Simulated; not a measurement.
**Run report: FeCo₃, single-point calculation (part 2 of 3)**

Continued. System: FeCo₃ (Pm-3m, 4 atoms in the cell). Method: DFT HSE06 with 35% exact exchange, scalar-relativistic, plane waves, PAW, spin-polarised; cutoff 420 eV, 6×6×6 k-mesh, Gaussian smearing of 0.1 eV, collinear spins. The structure derives from a Materials Project entry. It belongs to a series of runs on one base structure; here: exact exchange hse06: 0.35 fraction.

Geometry of the input (Å; fractional positions):
```
3.5357  0.0000  0.0000
0.0000  3.5357  0.0000
0.0000  0.0000  3.5357
Fe 0.0000  0.0000  0.0000
Co 0.5000  0.5000  0.0000
Co 0.5000  0.0000  0.5000
Co 0.0000  0.5000  0.5000
```

Output, continued
```
SCF iter   1: F=—  HF=-19849.915478 eV  |F-HF|=—  |Δ(HF+E_count)|=         —  Δρ=7.16e-3 (↑1.71e-3 ↓7.16e-3)  dr2=2.01e-2  dr2_m=4.52e-3  M=9.347 μB ∫|m|=10.513 μB  β_m=0.30  ethr=6.40e-4  ⟨swp⟩=2.2  Hψ=3688  notcnv=0
preconditioner: auto → Kerker (q_TF=auto, 2.924 Å⁻¹)  [metal: Δε(μ)=0.049 eV  Ē_g=12.892 eV  σ=0.100 eV  W_gap=0.25  n_scr=18 (ndim 8)  ℏωp=33.0 eV  f_vac=0.000  D(μ)=2.17/eV (n_scr^D=18)]
spin=Collinear: Kerker preconditioning applied to the charge; magnetization (m = ρ↑ − ρ↓) channel mixes plain (no charge-response kernel on spin).
SCF iter   2: F=—  HF=-19849.917915 eV  |F-HF|=—  |Δ(HF+E_count)|=   2.44e-3  Δρ=3.62e-3 (↑9.86e-4 ↓3.62e-3)  dr2=6.23e-3  dr2_m=1.28e-3  M=9.349 μB ∫|m|=10.505 μB  β_m=0.43  ethr=2.58e-5  ⟨swp⟩=3.0  Hψ=3821  notcnv=0
SCF iter   3: F=—  HF=-19849.920085 eV  |F-HF|=—  |Δ(HF+E_count)|=   2.17e-3  Δρ=1.11e-3 (↑7.03e-4 ↓1.11e-3)  dr2=3.50e-3  dr2_m=1.48e-4  M=9.353 μB ∫|m|=10.493 μB  β_m=0.65  ethr=5.98e-6  ⟨swp⟩=2.8  Hψ=3318  notcnv=0  defer=1
SCF iter   4: F=—  HF=-19849.921505 eV  |F-HF|=—  |Δ(HF+E_count)|=   1.42e-3  Δρ=3.77e-3 (↑3.46e-4 ↓3.77e-3)  dr2=1.13e-2  dr2_m=1.61e-3  M=9.356 μB ∫|m|=10.472 μB  β_m=0.82  ethr=1.59e-6  ⟨swp⟩=3.0  Hψ=3433  notcnv=0  recentre
SCF iter   5: F=-19849.922436 eV  HF=-19849.923006 eV  |F-HF|=5.70e-4  |Δ(HF+E_count)|=   1.50e-3  Δρ=2.55e-3 (↑1.04e-3 ↓2.55e-3)  dr2=5.22e-3  dr2_m=1.10e-3  M=9.355 μB ∫|m|=10.472 μB  β_m=0.82  ethr=1.59e-6  ⟨swp⟩=3.0  Hψ=3891  notcnv=0
SCF iter   6: F=—  HF=-19849.924071 eV  |F-HF|=—  |Δ(HF+E_count)|=   1.07e-3  Δρ=5.34e-3 (↑6.03e-4 ↓5.34e-3)  dr2=2.09e-2  dr2_m=3.32e-3  M=9.357 μB ∫|m|=10.450 μB  β_m=0.50  ethr=9.54e-7  ⟨swp⟩=3.2  Hψ=4067  notcnv=0  recentre
SCF iter   7: F=-19849.913765 eV  HF=-19849.931387 eV  |F-HF|=1.76e-2  |Δ(HF+E_count)|=   7.32e-3  Δρ=4.16e-3 (↑3.17e-3 ↓4.16e-3)  dr2=1.84e-2  dr2_m=6.35e-4  M=9.354 μB ∫|m|=10.463 μB  β_m=0.91  ethr=9.54e-7  ⟨swp⟩=4.0  Hψ=4783  notcnv=0  recentre
SCF iter   8: F=-19849.926999 eV  HF=-19849.926934 eV  |F-HF|=6.49e-5  |Δ(HF+E_count)|=   4.45e-3  Δρ=2.43e-3 (↑1.36e-3 ↓2.43e-3)  dr2=6.16e-3  dr2_m=1.29e-3  M=9.357 μB ∫|m|=10.452 μB  β_m=0.80  ethr=9.54e-7  ⟨swp⟩=3.7  Hψ=4356  notcnv=0
SCF iter   9: F=-19849.932455 eV  HF=-19849.934138 eV  |F-HF|=1.68e-3  |Δ(HF+E_count)|=   7.20e-3  Δρ=4.10e-3 (↑1.21e-3 ↓4.10e-3)  dr2=1.15e-2  dr2_m=2.66e-3  M=9.357 μB ∫|m|=10.422 μB  β_m=0.69  ethr=4.03e-7  ⟨swp⟩=4.0  Hψ=4841  notcnv=0
SCF iter  10: F=-19849.951867 eV  HF=-19849.952289 eV  |F-HF|=4.23e-4  |Δ(HF+E_count)|=   1.82e-2  Δρ=2.34e-3 (↑2.20e-3 ↓2.34e-3)  dr2=3.12e-3  dr2_m=1.58e-3  M=9.352 μB ∫|m|=10.378 μB  β_m=0.85  ethr=4.03e-7  ⟨swp⟩=4.0  Hψ=6019  notcnv=0
SCF iter  11: F=-19849.957545 eV  HF=-19849.958071 eV  |F-HF|=5.26e-4  |Δ(HF+E_count)|=   5.78e-3  Δρ=3.01e-3 (↑1.18e-3 ↓3.01e-3)  dr2=2.56e-3  dr2_m=1.69e-3  M=9.321 μB ∫|m|=10.332 μB  β_m=0.69  ethr=4.03e-7  ⟨swp⟩=4.0  Hψ=5022  notcnv=0
SCF iter  12: F=-19849.962560 eV  HF=-19849.964517 eV  |F-HF|=1.96e-3  |Δ(HF+E_count)|=   6.45e-3  Δρ=2.93e-3 (↑1.11e-3 ↓2.93e-3)  dr2=2.99e-3  dr2_m=1.36e-3  M=9.247 μB ∫|m|=10.236 μB  β_m=0.96  ethr=4.03e-7  ⟨swp⟩=4.2  Hψ=5809  notcnv=0
SCF iter  13: F=-19849.957699 eV  HF=-19849.964937 eV  |F-HF|=7.24e-3  |Δ(HF+E_count)|=   4.20e-4  Δρ=3.90e-3 (↑7.14e-4 ↓3.90e-3)  dr2=9.32e-3  dr2_m=1.48e-3  M=9.234 μB ∫|m|=10.226 μB  β_m=0.96  ethr=4.03e-7  ⟨swp⟩=4.0  Hψ=4725  notcnv=0  recentre
SCF iter  14: F=-19849.965619 eV  HF=-19849.967425 eV  |F-HF|=1.81e-3  |Δ(HF+E_count)|=   2.49e-3  Δρ=1.50e-3 (↑9.78e-4 ↓1.50e-3)  dr2=1.93e-3  dr2_m=7.11e-5  M=9.171 μB ∫|m|=10.133 μB  β_m=0.85  ethr=4.03e-7  ⟨swp⟩=4.2  Hψ=6087  notcnv=0
SCF iter  15: F=-19849.966946 eV  HF=-19849.967090 eV  |F-HF|=1.44e-4  |Δ(HF+E_count)|=   3.34e-4  Δρ=5.26e-4 (↑5.26e-4 ↓3.27e-4)  dr2=2.11e-4  dr2_m=8.40e-6  M=9.171 μB ∫|m|=10.135 μB  β_m=0.93  ethr=4.03e-7  ⟨swp⟩=3.1  Hψ=4046  notcnv=0
SCF iter  16: F=-19849.967063 eV  HF=-19849.967120 eV  |F-HF|=5.71e-5  |Δ(HF+E_count)|=   2.95e-5  Δρ=4.82e-4 (↑1.02e-4 ↓4.82e-4)  dr2=7.93e-5  dr2_m=2.81e-5  M=9.170 μB ∫|m|=10.135 μB  ethr=2.59e-7  ⟨swp⟩=3.2  Hψ=4058  notcnv=0  defer=1
SCF 3 stopped early in 16 iterations: F = -19849.967063 eV  dr2 = 7.93e-5
hybrid outer 2: dexx = +2.803e-1 eV, tail = 5.54e-3 eV, Δε = 7.28e-1 eV (about 1.47e-1 eV left of the loop's levels)
Exchange kernel: α = 0.3500, screened, ω = 0.2079 Å⁻¹, Wigner–Seitz truncation, v(0) = 1046.1182 eV·Å³, q-mesh 6×6×6, nearest image of the exchange supercell L = 21.21 Å, pair-density grid 18×18×18, without the augmentation charges, whose exchange is taken in its separable form by FFT convolution over the k-point mesh (sized by the pseudopotential files, 24×24×24 at the most), smooth part of the exact exchange by density-matrix convolution
Frozen-core exchange: fock
SCF iter   1: F=—  HF=-19849.964077 eV  |F-HF|=—  |Δ(HF+E_count)|=         —  Δρ=5.33e-4 (↑4.31e-4 ↓5.33e-4)  dr2=3.82e-5  dr2_m=8.36e-5  M=9.169 μB ∫|m|=10.138 μB  β_m=0.30  ethr=9.24e-6  ⟨swp⟩=2.9  Hψ=4042  notcnv=0
preconditioner: auto → none  [insulator: Δε(μ)=0.153 eV  Ē_g=12.899 eV  σ=0.100 eV  W_gap=0.61  n_scr=18 (ndim 8)  ℏωp=33.0 eV  f_vac=0.000  D(μ)=0.84/eV (n_scr^D=6)]
SCF iter   2: F=—  HF=-19849.964125 eV  |F-HF|=—  |Δ(HF+E_count)|=   4.79e-5  Δρ=5.71e-4 (↑2.91e-4 ↓5.71e-4)  dr2=3.30e-5  dr2_m=7.09e-5  M=9.170 μB ∫|m|=10.140 μB  β_m=0.57  ethr=3.79e-8  ⟨swp⟩=4.0  Hψ=4901  notcnv=0
SCF iter   3: F=—  HF=-19849.964145 eV  |F-HF|=—  |Δ(HF+E_count)|=   1.99e-5  Δρ=3.21e-4 (↑3.21e-4 ↓2.47e-4)  dr2=4.69e-5  dr2_m=2.06e-5  M=9.170 μB ∫|m|=10.141 μB  β_m=0.66  ethr=3.79e-8  ⟨swp⟩=3.2  Hψ=3672  notcnv=0  defer=1
SCF iter   4: F=—  HF=-19849.964149 eV  |F-HF|=—  |Δ(HF+E_count)|=   3.95e-6  Δρ=1.02e-4 (↑3.63e-5 ↓1.02e-4)  dr2=1.90e-6  dr2_m=1.69e-6  M=9.171 μB ∫|m|=10.145 μB  β_m=0.65  ethr=3.79e-8  ⟨swp⟩=3.3  Hψ=3647  notcnv=0  defer=1
SCF iter   5: F=—  HF=-19849.964149 eV  |F-HF|=—  |Δ(HF+E_count)|=   2.89e-8  Δρ=3.82e-5 (↑3.82e-5 ↓3.47e-5)  dr2=7.95e-7  dr2_m=3.02e-7  M=9.171 μB ∫|m|=10.146 μB  β_m=0.67  ethr=2.36e-9  ⟨swp⟩=3.9  Hψ=4864  notcnv=0  defer=1
SCF iter   6: F=—  HF=-19849.964149 eV  |F-HF|=—  |Δ(HF+E_count)|=   9.50e-8  Δρ=2.70e-5 (↑1.11e-5 ↓2.70e-5)  dr2=1.70e-7  dr2_m=1.35e-7  M=9.171 μB ∫|m|=10.146 μB  β_m=0.83  ethr=9.10e-10  ⟨swp⟩=3.2  Hψ=3978  notcnv=0  defer=1
SCF iter   7: F=—  HF=-19849.964149 eV  |F-HF|=—  |Δ(HF+E_count)|=   7.98e-8  Δρ=9.62e-6 (↑2.37e-6 ↓9.62e-6)  dr2=2.84e-8  dr2_m=1.35e-8  M=9.171 μB ∫|m|=10.146 μB  β_m=0.92  ethr=1.94e-10  ⟨swp⟩=3.8  Hψ=4037  notcnv=0  defer=2
SCF iter   8: F=-19849.964149 eV  HF=-19849.964149 eV  |F-HF|=1.68e-9  |Δ(HF+E_count)|=   6.54e-9  Δρ=2.07e-6 (↑1.02e-6 ↓2.07e-6)  dr2=1.89e-9  dr2_m=3.81e-10  M=9.171 μB ∫|m|=10.146 μB  ethr=3.52e-11  ⟨swp⟩=4.0  Hψ=4266  notcnv=0  defer=6
SCF 4 converged in 8 iterations: F = -19849.964149 eV  dr2 = 1.89e-9
  Residual-converged pass: ⟨swp⟩=3.0  Hψ=3801  notcnv=0  max |occ|·‖R‖ = 1.7e-6 eV (tolerance 1.7e-6 eV)  dr2=1.88e-9  dr2_m=3.87e-10  dr2_onsite=7.89e-10  max |Δocc| = 6.8e-12
hybrid outer 3: dexx = +1.133e-4 eV, tail = 3.50e-5 eV, Δε = 2.33e-2 eV (about 2.42e-3 eV left of the loop's levels)
Exchange kernel: α = 0.3500, screened, ω = 0.2079 Å⁻¹, Wigner–Seitz truncation, v(0) = 1046.1182 eV·Å³, q-mesh 6×6×6, nearest image of the exchange supercell L = 21.21 Å, pair-density grid 18×18×18, without the augmentation charges, whose exchange is taken in its separable form by FFT convolution over the k-point mesh (sized by the pseudopotential files, 24×24×24 at the most), smooth part of the exact exchange by density-matrix convolution
Frozen-core exchange: fock
SCF iter   1: F=—  HF=-19849.964151 eV  |F-HF|=—  |Δ(HF+E_count)|=         —  Δρ=8.11e-6 (↑8.11e-6 ↓7.29e-6)  dr2=3.20e-8  dr2_m=1.30e-8  M=9.171 μB ∫|m|=10.146 μB  β_m=0.30  ethr=3.87e-9  ⟨swp⟩=4.4  Hψ=4292  notcnv=0
preconditioner: auto → none  [insulator: Δε(μ)=0.145 eV  Ē_g=12.900 eV  σ=0.100 eV  W_gap=0.60  n_scr=18 (ndim 8)  ℏωp=33.0 eV  f_vac=0.000  D(μ)=0.86/eV (n_scr^D=6)]
SCF iter   2: F=—  HF=-19849.964151 eV  |F-HF|=—  |Δ(HF+E_count)|=   1.97e-8  Δρ=7.94e-6 (↑7.60e-6 ↓7.94e-6)  dr2=1.06e-8  dr2_m=2.19e-8  M=9.171 μB ∫|m|=10.146 μB  β_m=0.55  ethr=3.73e-11  ⟨swp⟩=4.0  Hψ=4629  notcnv=0  defer=3
SCF iter   3: F=—  HF=-19849.964151 eV  |F-HF|=—  |Δ(HF+E_count)|=   6.97e-9  Δρ=6.20e-6 (↑6.20e-6 ↓3.71e-6)  dr2=2.08e-8  dr2_m=4.61e-9  M=9.171 μB ∫|m|=10.146 μB  β_m=0.58  ethr=1.38e-11  ⟨swp⟩=3.8  Hψ=3897  notcnv=0  defer=3
SCF iter   4: F=—  HF=-19849.964151 eV  |F-HF|=—  |Δ(HF+E_count)|=   9.01e-9  Δρ=1.24e-5 (↑1.61e-6 ↓1.24e-5)  dr2=8.42e-8  dr2_m=1.40e-8  M=9.171 μB ∫|m|=10.146 μB  β_m=0.44  ethr=1.38e-11  ⟨swp⟩=3.8  Hψ=4220  notcnv=0  defer=1  recentre
SCF iter   5: F=—  HF=-19849.964151 eV  |F-HF|=—  |Δ(HF+E_count)|=   9.73e-9  Δρ=3.58e-6 (↑2.01e-6 ↓3.58e-6)  dr2=5.28e-9  dr2_m=2.27e-9  M=9.171 μB ∫|m|=10.146 μB  β_m=0.58  ethr=1.38e-11  ⟨swp⟩=3.3  Hψ=3655  notcnv=0  defer=1
SCF iter   6: F=-19849.964151 eV  HF=-19849.964151 eV  |F-HF|=1.42e-10  |Δ(HF+E_count)|=  8.00e-11  Δρ=9.87e-7 (↑9.87e-7 ↓4.94e-7)  dr2=1.76e-10  dr2_m=1.94e-10  M=9.171 μB ∫|m|=10.146 μB  ethr=6.75e-12  ⟨swp⟩=3.3  Hψ=3643  notcnv=0  defer=2
SCF 5 converged in 6 iterations: F = -19849.964151 eV  dr2 = 1.76e-10
  Residual-converged pass: ⟨swp⟩=2.6  Hψ=3261  notcnv=0  max |occ|·‖R‖ = 1.7e-6 eV (tolerance 1.7e-6 eV)  dr2=1.73e-10  dr2_m=1.88e-10  dr2_onsite=1.95e-10  max |Δocc| = 5.2e-13
  greatest PAW one-centre occupation: 1.005 electrons in one spin orbital (limit 2), on the Co atom at site 3 (counted from 0), in its partial waves of l = 1
```

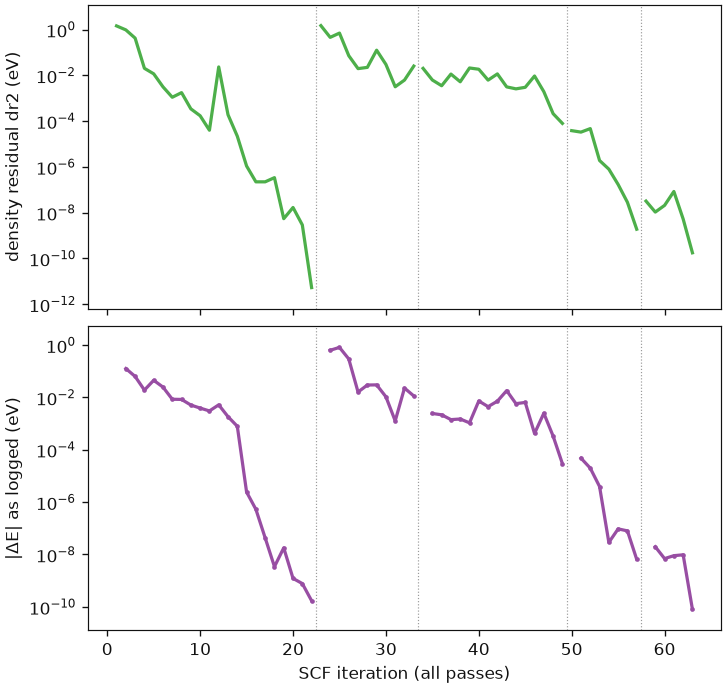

Convergence of the self-consistent field: density residual dr2 and size of the energy change against the SCF iteration. The run starts with a semilocal functional; after that each stretch between dotted lines is one SCF of the hybrid functional between two exact rebuilds of the exchange operator by the outer loop. Early passes are stopped at a loose threshold. The 5 passes take 6 to 22 iterations each, 63 in all.

```
hybrid outer 4: dexx = +4.439e-8 eV, tail = 4.94e-9 eV, Δε = 4.74e-4 eV (about 1.48e-4 eV left of the loop's levels), ΔF = 5.05e-29 eV/Å (tail 3.27e-29)
at 7 of the mixer's solves, all of them in the SCFs whose states led to this one, it left a direction of its history that read negative out of its fit and stepped the other way along it
this state was not tested for a lower state beside it, because the functional holds exact exchange (a hybrid, or Hartree-Fock), whose exchange loop this test does not read (fock_operator); the stability check (scf.self_checks: high) cannot read this state: a pseudopotential is PAW: the check reads norm-conserving sets alone
hybrid SCF converged: 4 outer / 41 inner (+22 warm-up), last move |dexx| = 4.44e-8 eV, tail = 4.94e-9 eV
Magnetization: 9.1711 μB (38.0856 up, 28.9144 down)
Absolute magnetization: 10.1496 μB (∫|ρ↑−ρ↓|, with the PAW one-centre terms)
Spin contamination: 0.4351 ħ² per cell (⟨S²⟩ above its minimum at these occupations)
Per-site moments (μB) at R_I (Å): [(3.6476530655214345, 1.0312992107801802), (1.9770082013135466, 1.0312992107801802), (1.9770082013135464, 1.0312992107801802), (1.9770082013135464, 1.0312992107801802)]
Free energy (F): -19849.964151 eV
Frozen-core exchange: fock
Harris-Foulkes:  -19849.964151 eV  (|F-HF|=1.42e-10)
Internal energy: -19849.959875 eV  (E = F + TS)
E sigma→0 (E₀):  -19849.962013 eV
Entropy (-TS):   -0.004277 eV (-1.069 meV/atom)
Fermi energy:    19.220044 eV
--- Per-component energies (eV) ---
  E_band       = -1233.256852
  E_kinetic    = 1709.925211
  E_local      = -10660.580526  (includes V_loc(G=0)·N_el)
  E_nonlocal   = 1621.450077
  E_hartree    = 4489.273258
  E_xc         = -423.323409
  E_vxc        = -539.135625  (∫ρ·V_xc dr)
  E_exx        = -464.326609  (= α·E_x^exact, valence–valence)
  E_paw        = -5640.176392  (= ΣΔE_a)
  E_vpaw       = -1414.811832  (= ΣTr[D̂ρ^β])
  E_aug_tail   = 0.001034  (compensation charges beyond the density's cutoff)
  E_ewald      = -10481.047173
  E_core_change = -1.155346  (= ΣΔE_core)
  E_smearing   = -0.004277  (= −TS)
  E_closure    = -0.000000  (closes the sum)
  Σ components = -19849.964151   (vs F -19849.964151, Δ=0.00e0)
--- Forces (eV/Å), atoms counted from 1 ---
  atom   1  Fe    -0.00000000     0.00000000     0.00000000
  atom   2  Co    -0.00000000    -0.00000000    -0.00000000
  atom   3  Co    -0.00000000    -0.00000000     0.00000000
  atom   4  Co     0.00000000     0.00000000     0.00000000
  max |Σ_I F_I| component: 5.00e-29 eV/Å
--- Stress (GPa, compression-positive) ---
       23.451295       0.000000       0.000000
        0.000000      23.451295       0.000000
        0.000000       0.000000      23.451295
  P = ⅓ Tr σ = 23.4513 GPa (234.513 kbar)
--- Band table (eV; the first three rows and the last of 40) ---
  k-point 0 ↑: bands = ["-85.8239", "-85.7667", "-85.7667", "-81.0110", "-47.1134", "-47.1134", "-47.1134", "-46.9735", "-46.9735", "-46.9735", "-46.8793", "-46.8793", "-46.8793", "-45.0137", "-45.0137", "-45.0137", "7.7400", "9.5060", "9.5060", "10.1367", "10.1367", "10.1367", "10.4745", "12.9861", "12.9861", "12.9861", "13.2668", "13.2668", "14.4258", "14.4258", "14.8346", "15.2024", "15.2024", "15.2024", "16.2742", "16.2742", "16.2742", "21.2714", "21.2714", "21.2714", "28.6247", "28.6247", "28.7046", "34.4844", "34.4844", "34.4844"]
  k-point 1 ↑: bands = ["-85.8208", "-85.7700", "-85.7665", "-81.0110", "-47.1039", "-47.1039", "-47.0973", "-46.9757", "-46.9757", "-46.9741", "-46.8948", "-46.8856", "-46.8856", "-45.0170", "-45.0147", "-45.0147", "8.1622", "9.6530", "9.6826", "10.2047", "10.2509", "10.2509", "10.6514", "12.9138", "13.0721", "13.0721", "13.1191", "13.3228", "14.2596", "14.3774", "14.7070", "14.8353", "14.8353", "15.1815", "15.8444", "15.8444", "16.2707", "19.2472", "22.2766", "22.2766", "28.6834", "28.7551", "30.9887", "32.8530", "32.8530", "33.5119"]
  k-point 2 ↑: bands = ["-85.8119", "-85.7786", "-85.7664", "-81.0110", "-47.0813", "-47.0813", "-47.0543", "-46.9843", "-46.9843", "-46.9760", "-46.9360", "-46.8973", "-46.8973", "-45.0235", "-45.0169", "-45.0169", "9.2776", "9.9753", "10.1465", "10.3544", "10.5333", "10.5333", "11.0874", "12.7479", "12.7538", "13.1888", "13.1888", "13.4831", "13.8733", "14.1988", "14.1988", "14.2054", "14.4486", "15.1418", "15.1699", "15.1699", "16.0316", "16.2636", "24.4859", "24.4859", "28.8602", "28.9915", "30.0273", "30.0273", "31.9731", "31.9799"]
  k-point 19 ↓: bands = ["-82.3585", "-82.3585", "-82.3585", "-75.0301", "-43.4093", "-43.3600", "-43.3600", "-43.3600", "-43.1045", "-43.1045", "-43.1045", "-43.0552", "-43.0552", "-38.4204", "-38.4204", "-38.4204", "12.5595", "12.9533", "12.9533", "12.9533", "16.7761", "16.7761", "17.1693", "17.1693", "17.1693", "17.2740", "17.2740", "17.2740", "17.7150", "20.0906", "20.0906", "20.0906", "21.0406", "21.0406", "23.0880", "23.0880", "23.0880", "23.7033", "23.7033", "23.7033", "27.1273", "27.7032", "27.7032", "27.7032", "40.4026", "40.4026"]
--- Löwdin populations: 4 sites ---
  site symbol       q [e]    m [muB]
     0     Fe     15.4180     3.6503
     1     Co     16.8264     1.9996
     2     Co     16.8264     1.9996
     3     Co     16.8264     1.9996
  spilling = 0.016460 (of n_electrons = 67.000000)
```

File populations.tsv
```
# site	symbol	l	j	q_up	q_dn
# orbitals = lowdin
# n_electrons = 67.000000
# spilling = 0.016460
0	Fe	0_3S	-	0.993196	0.993392
0	Fe	0_4S	-	0.558045	0.523557
0	Fe	1_3P	-	2.998674	2.998263
0	Fe	2_3D	-	4.984200	1.368637
1	Co	0_3S	-	0.994105	0.993825
1	Co	0_4S	-	0.502269	0.508918
1	Co	1_3P	-	2.999070	2.998092
1	Co	2_3D	-	4.917561	2.912557
2	Co	0_3S	-	0.994105	0.993825
2	Co	0_4S	-	0.502269	0.508918
2	Co	1_3P	-	2.999070	2.998092
2	Co	2_3D	-	4.917561	2.912557
3	Co	0_3S	-	0.994105	0.993825
3	Co	0_4S	-	0.502269	0.508918
3	Co	1_3P	-	2.999070	2.998092
3	Co	2_3D	-	4.917561	2.912557
```

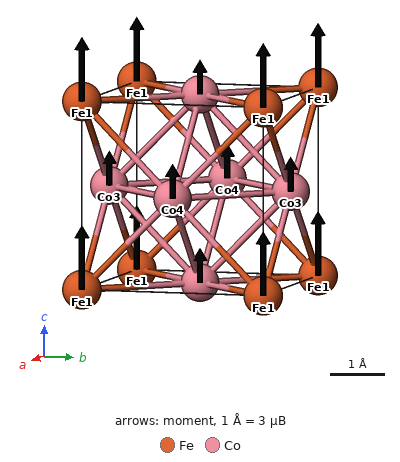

Magnetic moments of the sites as black arrows (ball-and-stick view of the cell of the calculation, seen slightly off an axis; atoms are numbered from 1 in the order of the input); small moments hardly show. The run is collinear, so the axis drawn is arbitrary. Site moments: Fe1 (3.65 μB); all 3 Co atoms (1.98 μB). They are counted near the atoms and needn't add up to the moment of the cell.

Cost: the run behind this (4 atoms in its input) needed 5.3 min on one thread of Intel Xeon Platinum 8259CL (Skylake/Cascade Lake), with a peak memory of 2 GiB. The command was `dft run input.yaml --threads 1 --pin off --max-ram 2560MiB --backend cpu --events-out ev --progress --plain --runs-dir out`. The host was shared with other jobs. The program was a development build.
